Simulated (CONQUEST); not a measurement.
**Molecular dynamics of ZnSe (part 2 of 4)**

ZnSe (4 atoms in the cell); Kohn-Sham DFT of a periodic cell, PBEsol, PseudoDojo NC PBEsol, no spin polarisation (CONQUEST 1.3); 5×5×4 k-mesh, fermi-dirac of 0.05 eV. The structure derives from an entry of the Crystallography Open Database.

Geometry of the input (Å; fractional positions):
```
4.0076  0.0000  0.0000
0.0000  4.0076  0.0000
0.0000  0.0000  5.6676
Se 0.0170  0.5004  0.2314
Se 0.5170  0.0004  0.7314
Zn 0.4959  0.5007  0.5024
Zn 0.9959  0.0007  0.0024
```

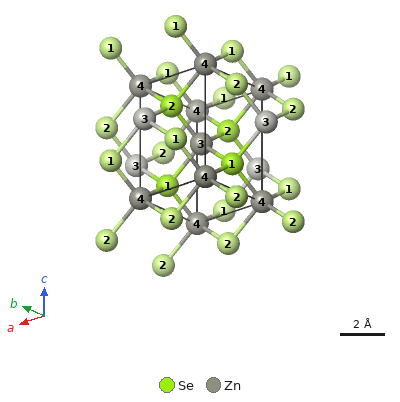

Fig. 1: The input geometry (ball-and-stick view of the cell of the calculation, seen at an oblique angle; neighbours outside the cell are drawn fainter; atoms are numbered from 1 in the order of the input).

**The program's output, continued**
```
    MD step:      4 KE:         0.01657023 Ha IntEnergy:        -660.08707921 Ha TotalEnergy:        -660.07050898 Ha
    Ionic temperature       :    872.09014434 K
    Maximum force:               0.01305338 Ha/a0
    Force Residual:              0.01468557 Ha/a0
    Energy change:               0.00020818 Ha
    Conserved quantity H'   :   -660.07615216 Ha
    Components of conserved quantity
    Kinetic energy          :      0.01657023 Ha
    Potential energy        :   -660.08707921 Ha
    SVR energy              :     -0.00416651 Ha

      Simulation cell dimensions:     7.5733 a0 x     7.5733 a0 x    10.7102 a0

      Atomic coordinates (a0)
         Atom         X         Y         Z  Species
            1    0.1861    3.7906    2.4712        1
            2    3.8954    7.5640    7.8471        1
            3    3.7199    3.8037    5.3814        2
            4    7.5323    0.0060    0.0173        2
    get_T_and_KE: KE:     0.015093 Ha
    get_T_and_KE: T:    794.369332 K
    get_P_and_stress:  P:     2.027391 GPa
    get_P_and_stress: PV:     0.000000 Ha
    write_md_data: starting

    md_run: iteration     5
    integrate_pt: first call
    update_pos_and_box: starting

    Screened ion int: energy:    -545.037530417321 Ha

      PulayMixSC: Starting Pulay mixing, A_up =  0.200 A_dn =  0.200
      PulayMixSC: Spin non-polarised calculation.
          Harris-Foulkes Energy            :      -660.086856987155784 Ha
      PulayMixSC: Pulay iteration     1 residual:              0.10033E-04
          Harris-Foulkes Energy            :      -660.086856031005141 Ha
      PulayMixSC: Pulay iteration     2 residual:              0.69515E-05
      PulayMixSC: Reached SCF tolerance of  0.69515E-05 after      2 iterations
      | Number of electrons      =        72.000009
      |* Harris-Foulkes energy   =      -660.086856031005141 Ha
      |* DFT total energy        =      -660.086855209356258 Ha

      force: Maximum force :        0.01272268(Ha/a0) on atom         3 in x direction
      force: Force Residual:        0.01479035 Ha/a0
      force: Total stress:          0.69409455    -4.05616058    -1.40511586 GPa
      force: Average pressure:      1.58906063 GPa

      get_E_and_F: Change in energy during last step of electronic optimisation:  0.95615E-06
    integrate_pt: second call

    MD step:      5 KE:         0.01491306 Ha IntEnergy:        -660.08685603 Ha TotalEnergy:        -660.07194297 Ha
    Ionic temperature       :    784.87330182 K
    Maximum force:               0.01272268 Ha/a0
    Force Residual:              0.01479035 Ha/a0
    Energy change:               0.00022318 Ha
    Conserved quantity H'   :   -660.07610949 Ha
    Components of conserved quantity
    Kinetic energy          :      0.01491306 Ha
    Potential energy        :   -660.08685603 Ha
    SVR energy              :     -0.00318177 Ha

      Simulation cell dimensions:     7.5733 a0 x     7.5733 a0 x    10.7102 a0

      Atomic coordinates (a0)
         Atom         X         Y         Z  Species
            1    0.2008    3.7909    2.4697        1
            2    3.8901    7.5610    7.8510        1
            3    3.7109    3.8067    5.3812        2
            4    7.5300    0.0063    0.0147        2
    get_T_and_KE: KE:     0.013928 Ha
    get_T_and_KE: T:    733.042308 K
    get_P_and_stress:  P:     2.033793 GPa
    get_P_and_stress: PV:     0.000000 Ha
    write_md_data: starting

    md_run: iteration     6
    integrate_pt: first call
    update_pos_and_box: starting

    Screened ion int: energy:    -545.036095419695 Ha

      PulayMixSC: Starting Pulay mixing, A_up =  0.200 A_dn =  0.200
      PulayMixSC: Spin non-polarised calculation.
          Harris-Foulkes Energy            :      -660.086620551492729 Ha
      PulayMixSC: Pulay iteration     1 residual:              0.93046E-05
      PulayMixSC: reached SCF residual of  0.93046E-05 after      1 iterations
      | Number of electrons      =        72.000000
      |* Harris-Foulkes energy   =      -660.086620551492729 Ha
      |* DFT total energy        =      -660.086619225777667 Ha

      force: Maximum force :        0.01346023(Ha/a0) on atom         3 in x direction
      force: Force Residual:        0.01475178 Ha/a0
      force: Total stress:          0.60023518    -3.99576076    -1.45768007 GPa
      force: Average pressure:      1.61773522 GPa

      get_E_and_F: Change in energy during last step of electronic optimisation: -0.66009E+03
    integrate_pt: second call

    MD step:      6 KE:         0.01373429 Ha IntEnergy:        -660.08662055 Ha TotalEnergy:        -660.07288626 Ha
    Ionic temperature       :    722.83474577 K
    Maximum force:               0.01346023 Ha/a0
    Force Residual:              0.01475178 Ha/a0
    Energy change:               0.00023548 Ha
    Conserved quantity H'   :   -660.07606803 Ha
    Components of conserved quantity
    Kinetic energy          :      0.01373429 Ha
    Potential energy        :   -660.08662055 Ha
    SVR energy              :     -0.00371703 Ha

      Simulation cell dimensions:     7.5733 a0 x     7.5733 a0 x    10.7102 a0

      Atomic coordinates (a0)
         Atom         X         Y         Z  Species
            1    0.2149    3.7913    2.4683        1
            2    3.8849    7.5581    7.8548        1
            3    3.7024    3.8096    5.3808        2
            4    7.5277    0.0065    0.0121        2
    get_T_and_KE: KE:     0.014269 Ha
    get_T_and_KE: T:    751.002266 K
    get_P_and_stress:  P:     2.073363 GPa
    get_P_and_stress: PV:     0.000000 Ha
    write_md_data: starting

    md_run: iteration     7
    integrate_pt: first call
    update_pos_and_box: starting

    Screened ion int: energy:    -545.034507540421 Ha

      PulayMixSC: Starting Pulay mixing, A_up =  0.200 A_dn =  0.200
      PulayMixSC: Spin non-polarised calculation.
          Harris-Foulkes Energy            :      -660.086362201840416 Ha
      PulayMixSC: Pulay iteration     1 residual:              0.98173E-05
      PulayMixSC: reached SCF residual of  0.98173E-05 after      1 iterations
      | Number of electrons      =        72.000000
      |* Harris-Foulkes energy   =      -660.086362201840416 Ha
      |* DFT total energy        =      -660.086358757987455 Ha

      force: Maximum force :        0.01432508(Ha/a0) on atom         3 in x direction
      force: Force Residual:        0.01500207 Ha/a0
      force: Total stress:          0.49888506    -3.94033328    -1.53162321 GPa
      force: Average pressure:      1.65769048 GPa

      get_E_and_F: Change in energy during last step of electronic optimisation: -0.66009E+03
    integrate_pt: second call

    MD step:      7 KE:         0.01405768 Ha IntEnergy:        -660.08636220 Ha TotalEnergy:        -660.07230452 Ha
    Ionic temperature       :    739.85492065 K
    Maximum force:               0.01432508 Ha/a0
    Force Residual:              0.01500207 Ha/a0
    Energy change:               0.00025835 Ha
    Conserved quantity H'   :   -660.07602155 Ha
    Components of conserved quantity
    Kinetic energy          :      0.01405768 Ha
    Potential energy        :   -660.08636220 Ha
    SVR energy              :     -0.00600970 Ha

      Simulation cell dimensions:     7.5733 a0 x     7.5733 a0 x    10.7102 a0

      Atomic coordinates (a0)
         Atom         X         Y         Z  Species
            1    0.2292    3.7916    2.4671        1
            2    3.8795    7.5551    7.8589        1
            3    3.6940    3.8125    5.3803        2
            4    7.5256    0.0067    0.0092        2
    get_T_and_KE: KE:     0.016350 Ha
    get_T_and_KE: T:    860.513559 K
    get_P_and_stress:  P:     2.179758 GPa
    get_P_and_stress: PV:     0.000000 Ha
    write_md_data: starting

    md_run: iteration     8
    integrate_pt: first call
    update_pos_and_box: starting

    Screened ion int: energy:    -545.032649514293 Ha

      PulayMixSC: Starting Pulay mixing, A_up =  0.200 A_dn =  0.200
      PulayMixSC: Spin non-polarised calculation.
          Harris-Foulkes Energy            :      -660.086062973196931 Ha
      PulayMixSC: Pulay iteration     1 residual:              0.12723E-04
          Harris-Foulkes Energy            :      -660.086060945545114 Ha
      PulayMixSC: Pulay iteration     2 residual:              0.81281E-05
      PulayMixSC: Reached SCF tolerance of  0.81281E-05 after      2 iterations
      | Number of electrons      =        72.000009
      |* Harris-Foulkes energy   =      -660.086060945545114 Ha
      |* DFT total energy        =      -660.086059393322216 Ha

      force: Maximum force :        0.01477597(Ha/a0) on atom         3 in x direction
      force: Force Residual:        0.01505131 Ha/a0
      force: Total stress:          0.40238603    -3.84678867    -1.59527222 GPa
      force: Average pressure:      1.67989162 GPa

      get_E_and_F: Change in energy during last step of electronic optimisation:  0.20277E-05
    integrate_pt: second call

    MD step:      8 KE:         0.01608951 Ha IntEnergy:        -660.08606095 Ha TotalEnergy:        -660.06997143 Ha
    Ionic temperature       :    846.79007756 K
    Maximum force:               0.01477597 Ha/a0
    Force Residual:              0.01505131 Ha/a0
    Energy change:               0.00030126 Ha
    Conserved quantity H'   :   -660.07598113 Ha
    Components of conserved quantity
    Kinetic energy          :      0.01608951 Ha
    Potential energy        :   -660.08606095 Ha
    SVR energy              :     -0.00543371 Ha

      Simulation cell dimensions:     7.5733 a0 x     7.5733 a0 x    10.7102 a0

      Atomic coordinates (a0)
         Atom         X         Y         Z  Species
            1    0.2444    3.7920    2.4658        1
            2    3.8736    7.5520    7.8634        1
            3    3.6850    3.8155    5.3796        2
            4    7.5233    0.0070    0.0060        2
    get_T_and_KE: KE:     0.015513 Ha
    get_T_and_KE: T:    816.473126 K
    get_P_and_stress:  P:     2.175241 GPa
    get_P_and_stress: PV:     0.000000 Ha
    write_md_data: starting

    md_run: iteration     9
    integrate_pt: first call
    update_pos_and_box: starting

    Screened ion int: energy:    -545.030675981205 Ha

      PulayMixSC: Starting Pulay mixing, A_up =  0.200 A_dn =  0.200
      PulayMixSC: Spin non-polarised calculation.
          Harris-Foulkes Energy            :      -660.085747991214021 Ha
      PulayMixSC: Pulay iteration     1 residual:              0.12536E-04
          Harris-Foulkes Energy            :      -660.085745631847772 Ha
      PulayMixSC: Pulay iteration     2 residual:              0.78032E-05
      PulayMixSC: Reached SCF tolerance of  0.78032E-05 after      2 iterations
      | Number of electrons      =        72.000010
      |* Harris-Foulkes energy   =      -660.085745631847772 Ha
      |* DFT total energy        =      -660.085743868691679 Ha

      force: Maximum force :        0.01559771(Ha/a0) on atom         3 in x direction
      force: Force Residual:        0.01528026 Ha/a0
      force: Total stress:          0.30629336    -3.76499200    -1.67174490 GPa
      force: Average pressure:      1.71014785 GPa

      get_E_and_F: Change in energy during last step of electronic optimisation:  0.23594E-05
    integrate_pt: second call

    MD step:      9 KE:         0.01523529 Ha IntEnergy:        -660.08574563 Ha TotalEnergy:        -660.07051034 Ha
    Ionic temperature       :    801.83260179 K
    Maximum force:               0.01559771 Ha/a0
    Force Residual:              0.01528026 Ha/a0
    Energy change:               0.00031531 Ha
    Conserved quantity H'   :   -660.07594405 Ha
    Components of conserved quantity
    Kinetic energy          :      0.01523529 Ha
    Potential energy        :   -660.08574563 Ha
    SVR energy              :     -0.00585271 Ha

      Simulation cell dimensions:     7.5733 a0 x     7.5733 a0 x    10.7102 a0

      Atomic coordinates (a0)
         Atom         X         Y         Z  Species
            1    0.2592    3.7924    2.4648        1
            2    3.8677    7.5489    7.8679        1
            3    3.6765    3.8184    5.3788        2
            4    7.5212    0.0072    0.0026        2
    get_T_and_KE: KE:     0.015654 Ha
    get_T_and_KE: T:    823.882259 K
    get_P_and_stress:  P:     2.209992 GPa
    get_P_and_stress: PV:     0.000000 Ha
    write_md_data: starting

    md_run: iteration    10
    integrate_pt: first call
    update_pos_and_box: starting

    Screened ion int: energy:    -545.028529502417 Ha

      PulayMixSC: Starting Pulay mixing, A_up =  0.200 A_dn =  0.200
      PulayMixSC: Spin non-polarised calculation.
          Harris-Foulkes Energy            :      -660.085405303278094 Ha
      PulayMixSC: Pulay iteration     1 residual:              0.10591E-04
          Harris-Foulkes Energy            :      -660.085404399847562 Ha
      PulayMixSC: Pulay iteration     2 residual:              0.74237E-05
      PulayMixSC: Reached SCF tolerance of  0.74237E-05 after      2 iterations
      | Number of electrons      =        72.000010
      |* Harris-Foulkes energy   =      -660.085404399847562 Ha
      |* DFT total energy        =      -660.085403568990841 Ha

      force: Maximum force :        0.01644747(Ha/a0) on atom         3 in x direction
      force: Force Residual:        0.01548621 Ha/a0
      force: Total stress:          0.18287021    -3.68889584    -1.75270825 GPa
      force: Average pressure:      1.75291129 GPa

      get_E_and_F: Change in energy during last step of electronic optimisation:  0.90343E-06
    integrate_pt: second call

    MD step:     10 KE:         0.01535035 Ha IntEnergy:        -660.08540440 Ha TotalEnergy:        -660.07005405 Ha
    Ionic temperature       :    807.88801768 K
    Maximum force:               0.01644747 Ha/a0
    Force Residual:              0.01548621 Ha/a0
    Energy change:               0.00034123 Ha
    Conserved quantity H'   :   -660.07590676 Ha
    Components of conserved quantity
    Kinetic energy          :      0.01535035 Ha
    Potential energy        :   -660.08540440 Ha
    SVR energy              :     -0.00609045 Ha

      Simulation cell dimensions:     7.5733 a0 x     7.5733 a0 x    10.7102 a0

      Atomic coordinates (a0)
         Atom         X         Y         Z  Species
            1    0.2739    3.7928    2.4638        1
            2    3.8617    7.5459    7.8727        1
            3    3.6680    3.8213    5.3778        2
            4    7.5191    0.0075   10.7093        2
    get_T_and_KE: KE:     0.015588 Ha
    get_T_and_KE: T:    820.398216 K
    get_P_and_stress:  P:     2.250642 GPa
    get_P_and_stress: PV:     0.000000 Ha
    write_md_data: starting

    md_run: iteration    11
    integrate_pt: first call
    update_pos_and_box: starting

    Screened ion int: energy:    -545.026220571909 Ha

      PulayMixSC: Starting Pulay mixing, A_up =  0.200 A_dn =  0.200
      PulayMixSC: Spin non-polarised calculation.
          Harris-Foulkes Energy            :      -660.085040607076735 Ha
      PulayMixSC: Pulay iteration     1 residual:              0.10939E-04
          Harris-Foulkes Energy            :      -660.085039264722695 Ha
      PulayMixSC: Pulay iteration     2 residual:              0.73765E-05
      PulayMixSC: Reached SCF tolerance of  0.73765E-05 after      2 iterations
      | Number of electrons      =        72.000010
      |* Harris-Foulkes energy   =      -660.085039264722695 Ha
      |* DFT total energy        =      -660.085038142548569 Ha

      force: Maximum force :        0.01742255(Ha/a0) on atom         3 in x direction
      force: Force Residual:        0.01584661 Ha/a0
      force: Total stress:          0.06644179    -3.60943797    -1.83844452 GPa
      force: Average pressure:      1.79381357 GPa

      get_E_and_F: Change in energy during last step of electronic optimisation:  0.13424E-05
    integrate_pt: second call

    MD step:     11 KE:         0.01525916 Ha IntEnergy:        -660.08503926 Ha TotalEnergy:        -660.06978010 Ha
    Ionic temperature       :    803.08870377 K
    Maximum force:               0.01742255 Ha/a0
    Force Residual:              0.01584661 Ha/a0
    Energy change:               0.00036514 Ha
    Conserved quantity H'   :   -660.07587056 Ha
    Components of conserved quantity
    Kinetic energy          :      0.01525916 Ha
    Potential energy        :   -660.08503926 Ha
    SVR energy              :     -0.00616057 Ha

      Simulation cell dimensions:     7.5733 a0 x     7.5733 a0 x    10.7102 a0

      Atomic coordinates (a0)
         Atom         X         Y         Z  Species
            1    0.2886    3.7932    2.4629        1
            2    3.8556    7.5430    7.8775        1
            3    3.6596    3.8241    5.3768        2
            4    7.5171    0.0078   10.7056        2
    get_T_and_KE: KE:     0.015329 Ha
    get_T_and_KE: T:    806.776950 K
    get_P_and_stress:  P:     2.283280 GPa
    get_P_and_stress: PV:     0.000000 Ha
    write_md_data: starting

    md_run: iteration    12
    integrate_pt: first call
    update_pos_and_box: starting

    Screened ion int: energy:    -545.023765093372 Ha

      PulayMixSC: Starting Pulay mixing, A_up =  0.200 A_dn =  0.200
      PulayMixSC: Spin non-polarised calculation.
          Harris-Foulkes Energy            :      -660.084651819297960 Ha
      PulayMixSC: Pulay iteration     1 residual:              0.96235E-05
      PulayMixSC: reached SCF residual of  0.96235E-05 after      1 iterations
      | Number of electrons      =        72.000000
      |* Harris-Foulkes energy   =      -660.084651819297960 Ha
      |* DFT total energy        =      -660.084650191666128 Ha
```

Cost: the PBEsol dynamics run behind this took 6.4 min of wall time on one thread of AMD EPYC 7R43 (Zen 3). The command was `Conquest`. The host was shared, so the time is rough.
